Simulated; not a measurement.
**Band-structure calculation, with input and output: Co3O4 (part 1 of 2)**

The run: band-structure calculation of Co3O4 (Fd-3m, 14 atoms in the cell). Method and program: DFT PBE, scalar-relativistic, plane waves, PAW, spin-polarised.

The structure derives from an entry of the Crystallography Open Database. Figures and captions count atoms from 1; the log counts them from 0 in places.

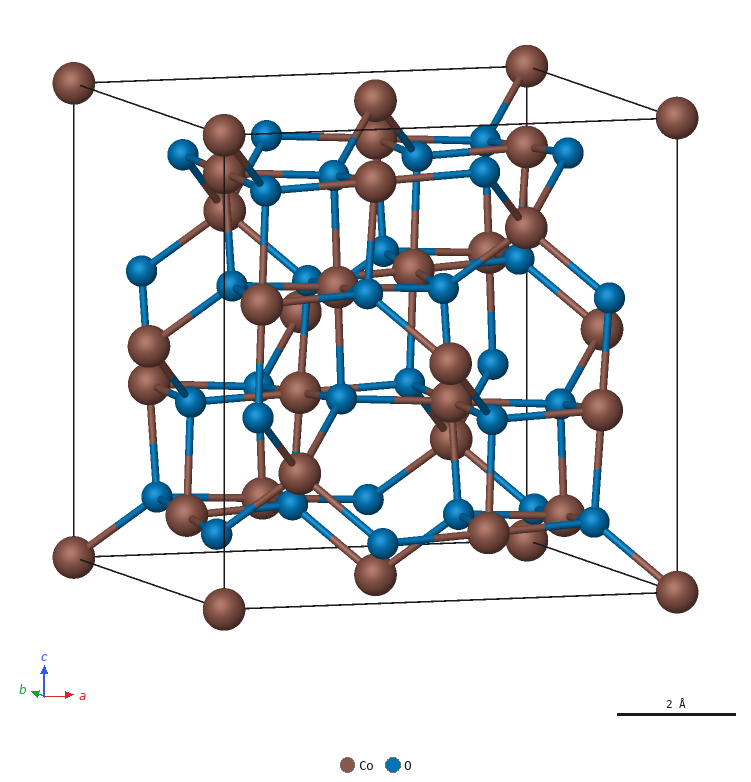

The structure (ball-and-stick view of the cell 4 times as large as that of the calculation, set on its symmetry axes, seen slightly off an axis). Near neighbours in the crystal (not all of them lie inside the picture): Co has 6 O at 1.93 Å; Co has 4 O at 1.93 Å; O has 4 Co at 1.93 Å.

Input
```yaml
crystal:
  lattice:
    - [0.0, 4.0479531464, 4.0479531464]
    - [4.0479532067, -5.67e-08, 4.0479532032]
    - [4.0479532067, 4.0479532032, -5.67e-08]
  atoms:
    - { symbol: Co, position: [0.6250000044, 0.624999992, 0.624999992], spin: 0.05 }
    - { symbol: Co, position: [0.1250000115, 0.624999992, 0.624999992], spin: 0.05 }
    - { symbol: Co, position: [0.6250000084, 0.6249999959, 0.1249999873], spin: -0.05 }
    - { symbol: Co, position: [0.6250000084, 0.1249999873, 0.6249999959], spin: -0.05 }
    - { symbol: Co, position: [-6.42e-08, 6.42e-08, 6.42e-08], spin: 2.33 }
    - { symbol: Co, position: [0.2499999621, 0.2500000379, 0.2500000379], spin: -2.33 }
    - { symbol: O, position: [0.3877688015, 0.387768789, 0.387768789] }
    - { symbol: O, position: [0.4133063675, 0.8622311951, 0.8622311951] }
    - { symbol: O, position: [0.3877688001, 0.3877687882, 0.8366936116] }
    - { symbol: O, position: [0.8622312187, 0.4133063918, 0.8622311708] }
    - { symbol: O, position: [0.8366936206, 0.387768789, 0.387768789] }
    - { symbol: O, position: [0.8622312423, 0.8622311951, 0.8622311951] }
    - { symbol: O, position: [0.3877688001, 0.8366936116, 0.3877687882] }
    - { symbol: O, position: [0.8622312187, 0.8622311708, 0.4133063918] }
basis:
  ecutwfc: 420
  ecutrho_ratio: 4
kpoints:
  mp_grid: { grid: [8, 8, 8] }
  band_path:
    path:
      - [[0.0, 0.0, 0.0], [0.49999999, -1.0e-08, 0.5], [0.62499999, 0.24999999, 0.625]]
      - [[0.37499999, 0.37499999, 0.75], [0.0, 0.0, 0.0], [0.49999999, 0.49999999, 0.5], [0.49999999, 0.24999999, 0.75], [0.49999999, -1.0e-08, 0.5]]
    npoints: 10
hamiltonian:
  xc: pbe
scf:
  occupations: { method: gaussian, width: 0.05 }
  lower_state_search: "off"
  n_extra_bands: 47
output:
  forces: true
  stress: true
  eigenvalues: true
  populations: true
  dos: { projected: true, de: 0.02, nscf_kmesh: { grid: [12, 12, 12] } }
  bader: false
magnetization:
  spin_polarized: true
checkpoint:
  read: start.run
  write: ck
  compress: false
  write_wavefunctions: false
  write_every: 100000
```

Run on 2 threads of Intel Xeon @ 2.70GHz, 189 GiB of memory available, shared host.

Launch command:
```bash
dft run input.yaml --threads 2 --pin off --max-ram 5120MiB --backend cpu --events-out ev --progress --plain --runs-dir out
```

What the program printed
```
Warning: checkpoint.read: spin seed differs: saved e00be629a07e…, current c8a8ea96f507…; the loaded state replaces the seed-built initial guess (but the starting_ns of a DFT+U solve that opens without the state's occupation matrices), so the run may converge into the producing seed's basin, or, where the symmetry group that follows from this deck's starting moments and starting_ns does not hold the saved magnetisation, lose that magnetisation at its first build. Where atoms have moved since the state was saved, this difference can also decide whether moments are moved with them. A self-consistent run of this deck without the state starts from its starting moments and, under a DFT+U term, its starting_ns
scf.n_extra_bands = 47 over 75 filled bands (N_el = 150.0): the run solves 122 bands
Engine: dft, x86_64-unknown-linux-gnu
Pseudopotentials: kind: paw
Pseudopotential: Co, paw, valence charge 17, recommended cutoff 420 eV (normal), Co.paw
Pseudopotential: O, paw, valence charge 6, recommended cutoff 420 eV (normal), O.paw
Functional definition: PBE
  parameter kappa = 0.804
  parameter beta = 0.06672455060314922
  exchange = pbe_x(kappa = kappa, mu = beta*pi^2/3)
  correlation = pbe_c(beta = beta)
Crystal: 14 atoms, lattice volume = 132.659 Å³
Basis set: ecut = 420 eV, 2637 PW (Γ), exchange–correlation on 80×80×80 points (8 copies of the dense FFT grid, shifted against one another)
Bands: 122, of which v1, the nominal top of the filled ones, is band 75 counted from 1 (74 counted from 0)
Symmetry: 4 space group operations
Space group: Imm2 (ITA 44), of the structure as read, at distance tolerance 5.1e-5 Å
Magnetic group: BNS 109.242 (UNI 902), of the structure as read, at distance tolerance 5.1e-5 Å
k-points: 95 of 512 (time reversal used)
Non-local potential: Co, projectors of the file, l = 0: 3, l = 1: 2, l = 2: 3, l = 3: 1
Non-local potential: O, projectors of the file, l = 0: 2, l = 1: 2, l = 2: 1
PAW form: soft (Blöchl's): semilocal exchange-correlation on the pseudo side does not see the compensation charge
PAW one-centre angular grid: Co, 590 points (default); XC on 64 Gauss nodes
PAW one-centre angular grid: O, 110 points (default); XC on 64 Gauss nodes
Initial density: read from a saved state, or passed on in memory by an earlier SCF of this step, an earlier step, the calling program or the single point that the run made first
Stability of the state it starts from, as read at its close in the collinear treatment: not read negative (Ritz values of 1 − χ₀K, real part plus size of imaginary part, from 1.0 to 1.1, by its mixing steps under the symmetry group of the SCF that read it); its run was given moments
Starting moments: Σ|m| = 4.86 μB on 6 of 14 sites; this step starts from the density that it was given
Initial wavefunctions: pseudopotential atomic-orbital guess
Functional: x = pbe(κ = 0.804, μ = 0.2195149727645171), c = pbe(β = 0.06672455060314922)
iter 1 solved again at ethr=5.07e-8 eV; its pass at ethr=3.10e-3 eV (dr2=7.60e-5 eV) is discarded
SCF iter   1: F=—  HF=-35290.922596 eV  |F-HF|=—  |Δ(HF+E_count)|=         —  Δρ=2.67e-7 (↑2.62e-7 ↓2.67e-7)  dr2=1.51e-10  dr2_m=1.36e-11  M=-0.000 μB ∫|m|=5.291 μB  β_m=0.30  ethr=5.07e-8  ⟨swp⟩=4.6  Hψ=163256  notcnv=0  defer=2
eigensolver tolerance schedule: the retry pair's looser diagonalisation over-reported the residual by 502899.01 of it (diagonalisation noise at an unbounded share of the residual, at the tolerance the schedule requests for it); recorded, not acted on — ethr = c·dr2/N_el stays at c = 1.0e-1
preconditioner: auto → Resta (q_TF=auto, 2.785 Å⁻¹)  ε∞=4.4  [insulator: Δε(μ)=0.347 eV  Ē_g=17.667 eV  σ=0.050 eV  W_gap=1.00  n_scr=58 (ndim 8)  ℏωp=32.6 eV  f_vac=0.039  D(μ)=0.00/eV (n_scr^D=0)  ε∞_Penn≈4.4]
spin=Collinear: Resta preconditioning applied to the charge; magnetization (m = ρ↑ − ρ↓) channel mixes plain (no charge-response kernel on spin).
SCF iter   2: F=-35290.922595 eV  HF=-35290.922595 eV  |F-HF|=1.67e-10  |Δ(HF+E_count)|=   9.82e-7  Δρ=2.30e-7 (↑2.30e-7 ↓2.30e-7)  dr2=1.99e-10  dr2_m=1.06e-12  M=0.000 μB ∫|m|=5.291 μB  ethr=1.00e-12  ⟨swp⟩=8.0  Hψ=90459  notcnv=0
SCF 1 converged in 2 iterations: F = -35290.922595 eV  dr2 = 1.99e-10
  greatest PAW one-centre occupation: 1.003 electrons in one spin orbital (limit 2), on the Co atom at site 4 (counted from 0), in its partial waves of l = 1
NSCF: frozen V_eff on 62 k-points
NSCF: frozen V_eff on 280 k-points
SCF converged after 2 iterations
Magnetization: 0.0000 μB (75.0000 up, 75.0000 down)
Absolute magnetization: 5.3115 μB (∫|ρ↑−ρ↓|, with the PAW one-centre terms)
Spin contamination: 2.9648 ħ² per cell (⟨S²⟩ above its minimum at these occupations)
Per-site moments (μB) at R_I (Å): [(1.897018599938915e-9, 0.7945400136977204), (1.8970186224220603e-9, 0.7945400136977204), (-2.801092485349967e-8, 0.7945400504355458), (-2.8010925170866607e-8, 0.7945400504355459), (2.1219776642402532, 0.7968945611999461), (-2.1219776077646078, 0.7968945732008522), (-0.05024551459083574, 0.7945400353885551), (0.050245474204339786, 0.7945400320025081), (-0.05024547270339863, 0.7945400367147929), (0.05024549305602175, 0.7945400136977204), (-0.050245514590836086, 0.7945400353885549), (0.050245474204339544, 0.7945400320025078), (-0.05024547270339853, 0.794540036714793), (0.050245493056021905, 0.7945400136977204)]
Free energy (F): -35290.922595 eV
Harris-Foulkes:  -35290.922595 eV  (|F-HF|=1.67e-10)
Internal energy: -35290.922595 eV  (E = F + TS)
E sigma→0 (E₀):  -35290.922595 eV
Fermi energy:    12.593650 eV
--- Per-component energies (eV) ---
  E_band       = -1991.957896
  E_kinetic    = 4087.128753
  E_local      = -23201.299792  (includes V_loc(G=0)·N_el)
  E_nonlocal   = 3132.210769
  E_hartree    = 9578.149367
  E_xc         = -1530.590890
  E_vxc        = -1966.503733  (∫ρ·V_xc dr)
  E_paw        = -10349.926067  (= ΣΔE_a)
  E_vpaw       = -3199.812824  (= ΣTr[D̂ρ^β])
  E_aug_tail   = 0.018879  (compensation charges beyond the density's cutoff)
  E_ewald      = -17006.613614
  E_smearing   = -0.000000  (= −TS)
  E_closure    = 0.000000  (closes the sum)
  Σ components = -35290.922595   (vs F -35290.922595, Δ=0.00e0)
--- Forces (eV/Å), atoms counted from 1 ---
  atom   1  Co     0.00000078    -0.00000112    -0.00000112
  atom   2  Co     0.00000078     0.00000112     0.00000112
  atom   3  Co     0.00000087    -0.00000113     0.00000113
  atom   4  Co     0.00000087     0.00000113    -0.00000113
  atom   5  Co    -0.00000519    -0.00000000    -0.00000000
  atom   6  Co    -0.00000392    -0.00000000    -0.00000000
  atom   7  O     -0.00069910    -0.00069829    -0.00069829
  atom   8  O      0.00070030    -0.00069802    -0.00069802
  atom   9  O      0.00069900     0.00069988    -0.00069988
  atom  10  O     -0.00069748     0.00069981    -0.00069981
  atom  11  O     -0.00069910     0.00069829     0.00069829
  atom  12  O      0.00070030     0.00069802     0.00069802
  atom  13  O      0.00069900    -0.00069988     0.00069988
  atom  14  O     -0.00069748    -0.00069981     0.00069981
  max |Σ_I F_I| component: 3.55e-7 eV/Å
--- Stress (GPa, compression-positive) ---
       -0.015783       0.000000      -0.000000
        0.000000      -0.015782       0.000001
       -0.000000       0.000001      -0.015782
  P = ⅓ Tr σ = -0.0158 GPa (-0.158 kbar)
--- Band table (eV; the first three rows and the last of 190) ---
  k-point 0 ↑: bands = ["-84.1083", "-82.7813", "-82.7753", "-82.7753", "-82.7753", "-81.3642", "-47.3920", "-47.3920", "-47.3920", "-46.1810", "-46.1227", "-46.1227", "-46.1227", "-46.0426", "-46.0426", "-46.0391", "-46.0391", "-46.0391", "-46.0210", "-46.0210", "-46.0210", "-44.7090", "-44.7090", "-44.7090", "-8.2383", "-6.8199", "-6.5653", "-6.5653", "-6.5653", "-6.4614", "-6.4614", "-6.4614", "3.9699", "4.8571", "4.8571", "4.8571", "5.4088", "5.7958", "5.7958", "6.6665", "6.6665", "6.8746", "6.8746", "6.8746", "7.3783", "7.3783", "7.3783", "7.6917", "7.6917", "7.6917", "8.7446", "8.7446", "8.7446", "9.0497", "9.0497", "9.0497", "10.2418", "10.2418", "10.9049", "10.9049", "10.9277", "10.9277", "10.9277", "11.4259", "11.4259", "11.4259", "11.4427", "11.7234", "11.7234", "11.7234", "11.9366", "11.9366", "11.9366", "11.9615", "11.9615", "13.3873", "13.3873", "13.3873", "14.2345", "14.2345", "14.2345", "14.4057", "14.4057", "14.4057", "14.5472", "14.5472", "15.9148", "20.4640", "20.4640", "20.4640", "20.6596", "20.7531", "20.7531", "20.7531", "23.7131", "25.2238", "25.2238", "25.2238", "25.5908", "25.5908", "26.4737", "26.4737", "26.7714", "27.9431", "28.8478", "28.8478", "28.8478", "30.0241", "30.0241", "30.0241", "30.8677", "30.8677", "32.1747", "32.1747", "32.1747", "32.2728", "32.2728", "32.2728", "33.0703", "33.0703", "33.0703", "33.8468"]
```

The run behind this (14 atoms in its input, 2 SCF iterations) took 10 min of wall time on 2 threads of Intel Xeon at 2.7 GHz. The machine was shared, so the time is rough. The program was a development build.
